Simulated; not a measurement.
## Energy of C along a shift of atoms along one path

System: C (C2/m, 4 atoms in the cell).
Method: DFT r2SCAN, scalar-relativistic, plane waves, PAW, no spin polarisation.

The 5 runs differ only in the geometry, by a shift of atoms along one path in a fixed cell. The shift s is measured from run 3: C3 moves along the Cartesian direction (0.41, 0.41, 0.82), and C1, C2 and C4 with it in fixed proportion. The structure derives from an entry of the Crystallography Open Database.

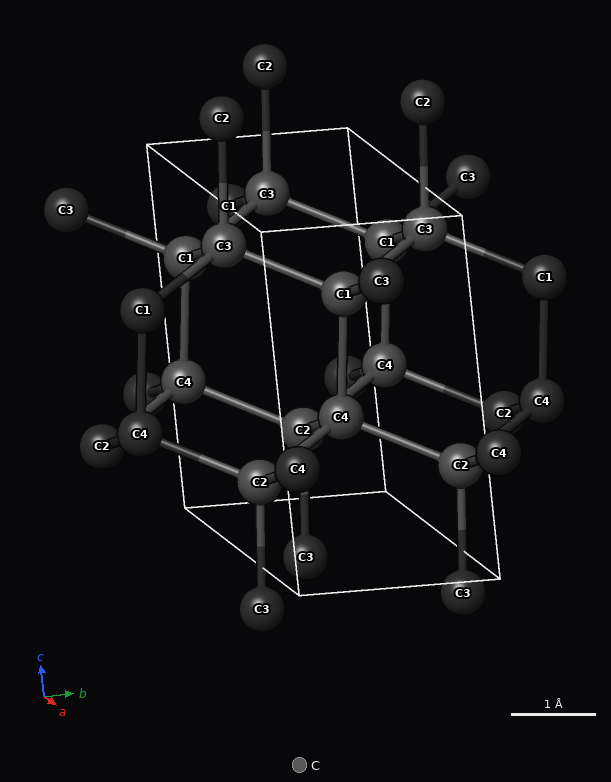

Figure 1. The structure of run 3 (ball-and-stick view of the cell 2 times as large as that of the calculation, set on its symmetry axes, seen slightly off an axis; neighbours outside the cell are drawn fainter; atoms are numbered from 1 in the order of the input). An atom can appear more than once, as a periodic image.

### Input of run 3
```yaml
crystal:
  lattice:
    - [0.0, -1.7834, -1.7834]
    - [-1.7834, 0.0, -1.7834]
    - [1.7834, 1.7834, -3.5668]
  atoms:
    - { symbol: C, position: [0.7396987864, 0.7396987864, 0.750000019] }
    - { symbol: C, position: [0.2603012136, 0.2603012136, 0.249999981] }
    - { symbol: C, position: [0.3646987864, 0.3646987864, 0.875000019] }
    - { symbol: C, position: [0.8853012136, 0.8853012136, 0.374999981] }
basis:
  ecutwfc: 500
kpoints:
  mp_grid: { grid: [12, 12, 10] }
hamiltonian:
  xc: r2scan
scf:
  occupations: { method: gaussian, width: 0.05 }
output:
  forces: true
  stress: true
  eigenvalues: true
  write_density: true
  write_potential: true
  elf: true
  volumetric_format: npy
```

Command:
```bash
dft run input.yaml --threads 2 --pin off --max-ram 5120MiB --backend cpu --events-out ev --progress --plain --runs-dir out
```

Lattice vectors (Å) and fractional positions of run 3:
```
   0.000000   -1.783400   -1.783400
  -1.783400    0.000000   -1.783400
   1.783400    1.783400   -3.566800
C   0.739699  0.739699  0.750000
C   0.260301  0.260301  0.250000
C   0.364699  0.364699  0.875000
C   0.885301  0.885301  0.375000
```

Run 4 differs from it as follows:
```diff
-    - { symbol: C, position: [0.7396987864, 0.7396987864, 0.750000019] }
-    - { symbol: C, position: [0.2603012136, 0.2603012136, 0.249999981] }
-    - { symbol: C, position: [0.3646987864, 0.3646987864, 0.875000019] }
-    - { symbol: C, position: [0.8853012136, 0.8853012136, 0.374999981] }
+    - { symbol: C, position: [0.7328313107, 0.7328313107, 0.7500000316] }
+    - { symbol: C, position: [0.2671686893, 0.2671686893, 0.2499999684] }
+    - { symbol: C, position: [0.3578313107, 0.3578313107, 0.8750000316] }
+    - { symbol: C, position: [0.8921686893, 0.8921686893, 0.3749999684] }
```

### Results, with one run withheld

```tsv
run	shift s of C3 (Å)	free energy per atom, from the lowest run given (meV)	pressure (GPa)	gap on the mesh (eV)	force along the path (eV/Å)
1	−0.1650	93.90	−2.80	3.89	6.700
2	−0.0150	0.00	−2.47	4.36	−1.662
3	0.0000	7.79	−2.51	4.32	−2.495
4	0.0300	?	?	?	?
5	0.0450	49.99	−2.68	4.12	−5.011
```

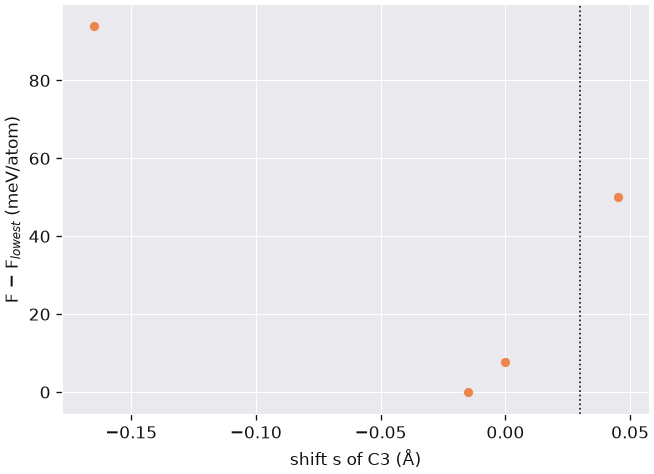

Figure 2. Free energy per atom of the runs given; the dotted line marks run 4.

Fit the runs given and predict run 4.

A quadratic polynomial in the coordinate, fitted to the 4 runs given, misses them by at most 0.01 meV per atom. With x = s + 0.0338, it reads F = −5.379 + 155.03 x + 6949.2 x² (meV per atom). At run 4 it gives 32.80 meV per atom, and the run itself gives 32.78. The slope of the fit gives a force −dF/ds of −4.167 eV/Å along the path (summed over the atoms that move), and the printed forces give −4.169 eV/Å. The fit has its minimum at s = −0.0450 Å. The gap on the mesh lies between 3.89 eV (run 1) and 4.36 eV (run 2); run 4 has 4.20 eV. These are gaps of this functional on this mesh, which can miss the band edges; they aren't the measured gap.

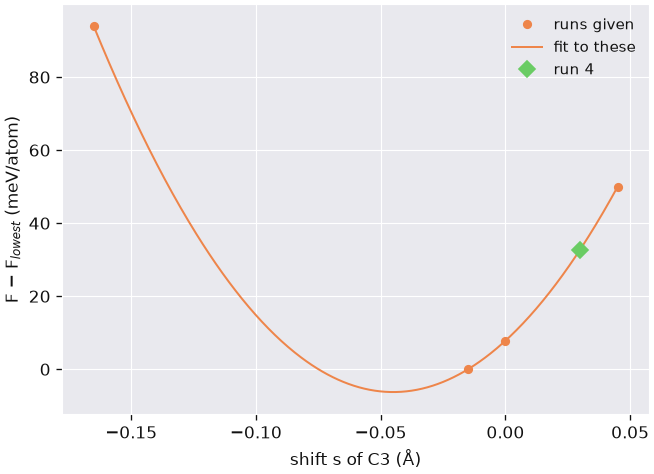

Figure 3. The fit and the withheld run.

### Output, shortened to warnings, some set-up lines, iterations and results (run 4)
```
Basis set: ecut = 500 eV, 555 PW (Γ), exchange–correlation on 80×80×128 points (64 copies of the dense FFT grid, shifted against one another)
Symmetry: 4 space group operations
k-points: 398 of 1440
Initial density: superposition of atomic densities (neutral atoms: chi_scale 0, normalization atom), corrected by the library's trained network
[...]
SCF iter   1: F=—  HF=-1005.954174 eV  |F-HF|=—  |Δ(HF+E_count)|=         —  Δρ=8.99e-3  dr2=4.97e-3  dr2_τ=7.55e-1  ethr=1.77e-3  ⟨swp⟩=5.7  Hψ=28414  notcnv=0
SCF iter   2: F=—  HF=-1006.065906 eV  |F-HF|=—  |Δ(HF+E_count)|=   1.12e-1  Δρ=5.63e-3  dr2=2.00e-3  dr2_τ=1.20e-4  ethr=3.11e-5  ⟨swp⟩=2.0  Hψ=12737  notcnv=0
SCF iter   3: F=—  HF=-1006.066011 eV  |F-HF|=—  |Δ(HF+E_count)|=   1.04e-4  Δρ=1.83e-3  dr2=2.61e-4  dr2_τ=3.41e-5  ethr=1.25e-5  ⟨swp⟩=2.0  Hψ=7894  notcnv=0
SCF iter   4: F=—  HF=-1006.066062 eV  |F-HF|=—  |Δ(HF+E_count)|=   5.15e-5  Δρ=5.00e-4  dr2=2.15e-5  dr2_τ=1.85e-6  ethr=1.63e-6  ⟨swp⟩=2.7  Hψ=7958  notcnv=0
SCF iter   5: F=—  HF=-1006.066066 eV  |F-HF|=—  |Δ(HF+E_count)|=   4.15e-6  Δρ=1.29e-4  dr2=1.19e-6  dr2_τ=1.80e-7  ethr=1.34e-7  ⟨swp⟩=2.7  Hψ=7636  notcnv=0
SCF iter   6: F=-1006.066068 eV  HF=-1006.066067 eV  |F-HF|=3.35e-8  |Δ(HF+E_count)|=   1.17e-6  Δρ=2.79e-5  dr2=5.37e-8  dr2_τ=7.48e-9  ethr=6.25e-10  ⟨swp⟩=7.2  Hψ=30581  …
SCF 1 converged in 6 iterations: F = -1006.066068 eV  dr2 = 5.37e-8
SCF converged after 6 iterations
Free energy (F): -1006.066068 eV
Harris-Foulkes:  -1006.066067 eV  (|F-HF|=3.35e-8)
Internal energy: -1006.066068 eV  (E = F + TS)
E sigma→0 (E₀):  -1006.066068 eV
Fermi energy:    15.478504 eV
--- Per-component energies (eV) ---
  E_band       = 60.821652
  E_kinetic    = 367.989389
  E_local      = -241.047057  (includes V_loc(G=0)·N_el)
  E_nonlocal   = 105.021834
  E_hartree    = 52.955670
  E_xc         = -191.647402
  E_vxc        = -264.816430  (∫ρ·V_xc dr)
  E_paw        = -402.825439  (= ΣΔE_a)
  E_vpaw       = -26.208690  (= ΣTr[D̂ρ^β])
  E_aug_tail   = 0.000017  (compensation charges beyond the density's cutoff)
  E_vtau       = 13.971572  (kinetic-family band-sum trace: ∫τ·v_τ [+ j·A + Jᵃ·Aᵃ] dr)
  E_ewald      = -696.413985
  E_core_change = -0.099095  (= ΣΔE_core)
  E_smearing   = -0.000000  (= −TS)
  E_closure    = -0.000000  (closes the sum)
  Σ components = -1006.066068   (vs F -1006.066068, Δ=0.00e0)
--- Forces (eV/Å), atoms counted from 1 ---
  atom   1  C     -0.44523451    -0.44523451    -0.85262306
  atom   2  C      0.40766795     0.40766795     0.84770783
  atom   3  C     -0.40766795    -0.40766795    -0.84770783
  atom   4  C      0.44523451     0.44523451     0.85262306
  max |Σ_I F_I| component: 1.11e-16 eV/Å
--- Stress (GPa, compression-positive) ---
       -1.930951      -0.216740      -0.533945
       -0.216740      -1.930951      -0.533945
       -0.533946      -0.533946      -3.999214
  P = ⅓ Tr σ = -2.6204 GPa (-26.204 kbar)
```

Run times: 5 timed runs behind this (r2SCAN single point; inputs of 4 atoms) took 9.2 to 9.7 s of wall time each (median 9.3 s), on 2 threads of Arm Neoverse V1. The hosts were shared with other jobs. The program was a development build.
